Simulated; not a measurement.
A series of calculations on Al3Ni2

**1. Relaxation**

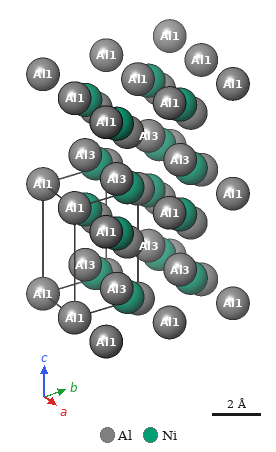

This is the input geometry for a relaxation of crystalline Al3Ni2 (set up in P-3m1). A spheres-only model of the cell of the calculation, repeated 2 × 2 × 2 with one cell outlined, seen slightly off an axis.

Case: biaxial strain in the a-b plane of +2.0 %; c and atoms relaxed.

Theory: DFT r2SCAN, scalar-relativistic, plane waves, PAW.

Input
```yaml
crystal:
  lattice:
    - [4.0868558003, 0.0, 0.0]
    - [-2.0434279001, 3.5393209446, 0.0]
    - [0.0, 0.0, 4.8031887124]
  atoms:
    - { symbol: Al, position: [0.0, 0.0, 0.0] }
    - { symbol: Al, position: [0.3333333333, 0.6666666667, 0.6482093499] }
    - { symbol: Al, position: [0.6666666667, 0.3333333333, 0.3517906501] }
    - { symbol: Ni, position: [0.3333333333, 0.6666666667, 0.1455386011] }
    - { symbol: Ni, position: [0.6666666667, 0.3333333333, 0.8544613989] }
basis:
  ecutwfc: 500
kpoints:
  mp_grid: { grid: [12, 12, 8] }
hamiltonian:
  xc: r2scan
scf:
  occupations: { method: gaussian, width: 0.1 }
output:
  forces: true
  stress: true
  eigenvalues: true
  write_density: true
  write_potential: true
  elf: true
  volumetric_format: npy
relax:
  adjacent_minimum: "off"
  f_tol: 0.008
  max_steps: 40
  cell: { stress_tol: 0.015, fix: [a, b, gamma] }
```

Launched with:
```bash
dft run input.yaml --threads 1 --pin off --max-ram 2560MiB --backend cpu --events-out ev --progress --plain --runs-dir out
```

**Predict the outcome.**

After 3 accepted moves (4 points after the start) the energy has fallen by 0.4 meV per atom. The largest force component goes from 0.036 to 0.00016 eV/Å. Pressure: −3.47 GPa at the start and −4.21 GPa at the end. At 1 point the geometry stayed and the basis and grid were re-selected for the new cell (energy shift of less than 0.05 meV per atom at most each time). No atom moves by more than 0.005 Å relative to the cell. The drawn cell changes as follows: a = b unchanged at 4.087 Å, c 4.803 → 4.828 Å (+0.5 %); the volume changes by +0.5 %. Near-neighbour distances that change, for instance: Al2–Ni4 2.414 → 2.429 Å, Al2–Ni4 (another image) 2.389 → 2.399 Å. The space group stays P-3m1 (No. 164).

Limits of the set-up: an element that often carries a moment was run without spin polarisation.

**2. Relaxation**

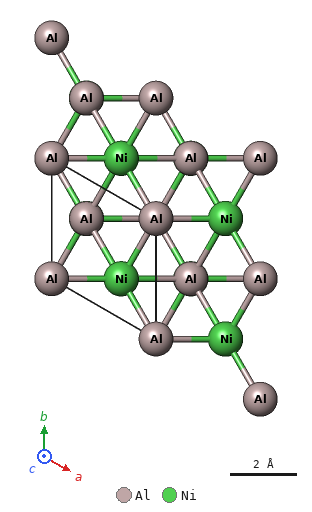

This is the input geometry for a relaxation of crystalline Al₃Ni₂ (set up in P-3m1). Style: ball-and-stick. Shown: the cell of the calculation, repeated 2 × 2 × 1 with one cell outlined, along the c axis.

Case: relaxed at 60 GPa.

Method: DFT r2SCAN, scalar-relativistic, plane waves, PAW.

Input file:
```yaml
crystal:
  lattice:
    - [3.7046937782, 0.0, 0.0]
    - [-1.8523468891, 3.2083589252, 0.0]
    - [0.0, 0.0, 4.5164695117]
  atoms:
    - { symbol: Al, position: [0.0, 0.0, 0.0] }
    - { symbol: Al, position: [0.3333333333, 0.6666666667, 0.6458607092] }
    - { symbol: Al, position: [0.6666666667, 0.3333333333, 0.3541392908] }
    - { symbol: Ni, position: [0.3333333333, 0.6666666667, 0.1479137451] }
    - { symbol: Ni, position: [0.6666666667, 0.3333333333, 0.8520862549] }
basis:
  ecutwfc: 500
kpoints:
  mp_grid: { grid: [12, 12, 8] }
hamiltonian:
  xc: r2scan
scf:
  occupations: { method: gaussian, width: 0.1 }
output:
  forces: true
  stress: true
  eigenvalues: true
relax:
  adjacent_minimum: "off"
  f_tol: 0.008
  max_steps: 50
  cell: { stress_tol: 0.08, p_target: 60.0 }
```

Run as
```bash
dft run input.yaml --threads 1 --pin off --max-ram 2560MiB --backend cpu --events-out ev --progress --plain --runs-dir out
```

What does the optimiser find from here?

The energy rises by 59.5 meV per atom in 3 accepted moves (4 points after the start). With the target pressure of 60 GPa, the enthalpy E + pV changes by −3.4 meV per atom. The largest force component goes from 0.17 to 0.0068 eV/Å. The pressure goes from 54.48 to 59.99 GPa. The SCF was repeated once at an unchanged geometry on a basis and grid sized afresh for the cell, which shifted the energy by 0.1 meV per atom at most. The largest moves relative to the cell, 0.006 Å, are those of Al2 and Al3. Al3 goes along +c. Largest moves by element: Al 0.006 Å, Ni 0.005 Å. Cell: a = b 3.705 → 3.681 Å (−0.6 %), c 4.516 → 4.502 Å (−0.3 %). Volume −1.6 %. Near-neighbour distances that change, for instance: Al2–Al3 2.512 → 2.492 Å, Al2–Ni4 2.249 → 2.231 Å, Al2–Ni5 2.333 → 2.320 Å, Al1–Ni4 2.241 → 2.229 Å. The space group stays P-3m1 (No. 164).

Limits of the set-up: an element that often carries a moment was run without spin polarisation.

**3. A change**

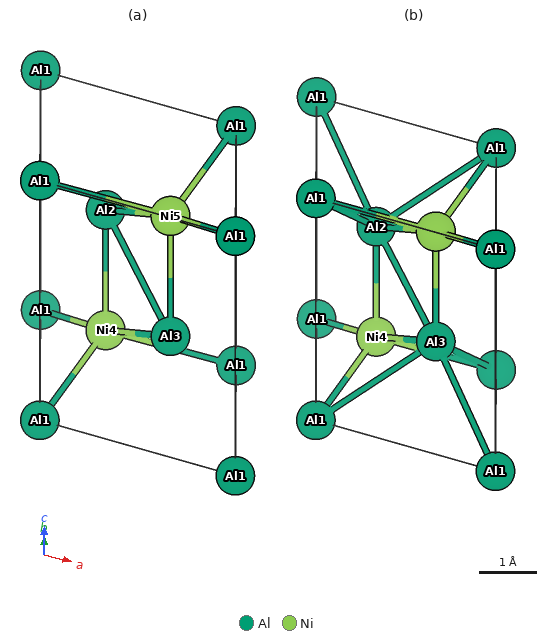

Left: solid Al3Ni2 (set up in P-3m1). Right: the same structure after one change, at the same scale. A ball-and-stick model of the cell of the calculation, seen from a free direction.

Method: DFT r2SCAN, scalar-relativistic, plane waves, PAW. Settings: plane-wave cutoff 500 eV; k-point mesh 12 × 12 × 8; occupations gaussian; smearing width 0.1 eV; no spin polarisation.

The crystal is put under a hydrostatic pressure of 60 GPa. Cell and atoms are relaxed at that pressure.

> And its effect?

Energy change: +446 meV per atom. Pressure: 0.0 GPa before, 60.0 GPa after. The drawn cell changes as follows: a = b 4.007 → 3.681 Å (−8.1 %), c 4.862 → 4.502 Å (−7.4 %); the volume changes by −21.8 %. The largest moves relative to the cell, 0.018 Å, are those of Al2 and Al3. Al3 goes along +c. By element the largest moves are Al 0.018 Å, Ni 0.012 Å. Some distances before and after: Al–Al 2.727 → 2.492 Å, Al–Al 2.876 → 2.661 Å, Al–Ni 2.442 → 2.231 Å, Ni–Ni 2.715 → 2.513 Å. The space group stays P-3m1 (No. 164).

Limits of the set-up: an element that often carries a moment was run without spin polarisation.

**4. Series**

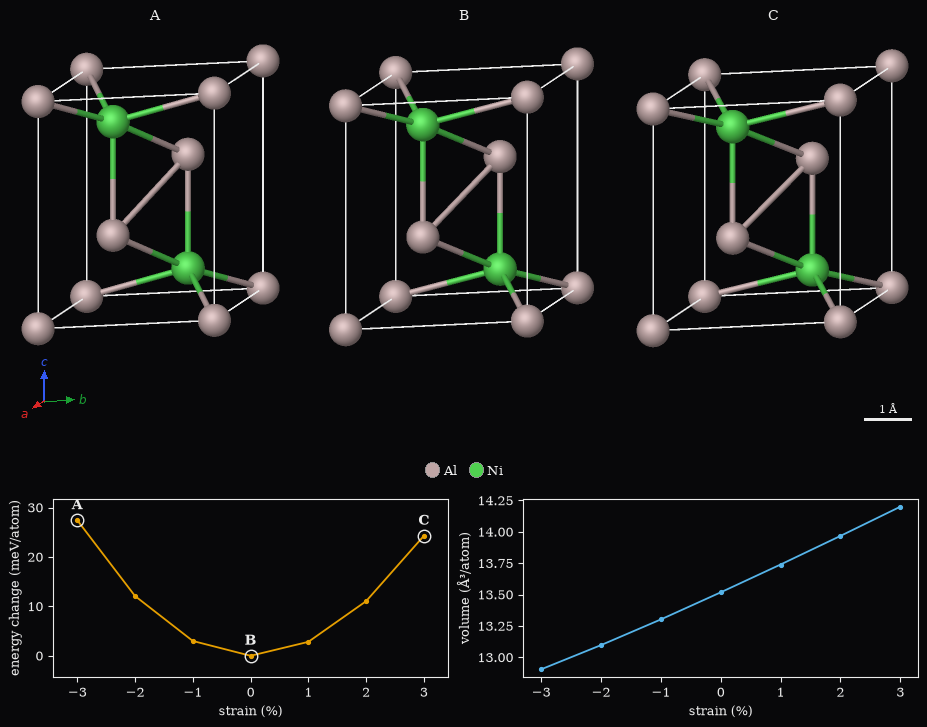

Members of a series of calculations on solid Al₃Ni₂ (set up in P-3m1), marked on the first curve. Style: ball-and-stick. Shown: the cell of the calculation, slightly off an axis.

All numbers below come from DFT r2SCAN, scalar-relativistic, plane waves, PAW. (plane-wave cutoff 500 eV; k-point mesh 12 × 12 × 8; occupations gaussian; smearing width 0.1 eV; no spin polarisation)

Question: Describe the series.

Answer: Biaxial strain in the a–b plane, c and atoms relaxed. A (strain −3.0 %): energy change 27.4 meV/atom, volume 12.90 Å³ per atom. B (strain 0.0 %): energy change 0.0 meV/atom, volume 13.52 Å³ per atom. C (strain 3.0 %): energy change 24.3 meV/atom, volume 14.20 Å³ per atom. The rest compares A with C. The drawn cell changes as follows: a = b 3.887 → 4.127 Å (+6.2 %), c 4.932 → 4.814 Å (−2.4 %); the volume changes by +10.0 %. Some distances before and after: Al–Ni 2.461 → 2.390 to 2.584 Å, Al–Ni 2.360 → 2.482 Å, Al–Al 2.680 → 2.775 Å.

Limits of the set-up: an element that often carries a moment was run without spin polarisation.

Time and hardware: 9 of the runs behind this (inputs of 5 atoms) took 47 s to 2.6 min of wall time each (median 99 s), on one thread of Arm Neoverse V1 or virtual AMD Turin (Zen 5). Among them: r2SCAN single point, 47 s; r2SCAN cell relaxation (7 runs), 71 s to 2.6 min each. This isn't a like-for-like benchmark. The hosts were shared, so the times are rough. The program was a development build.
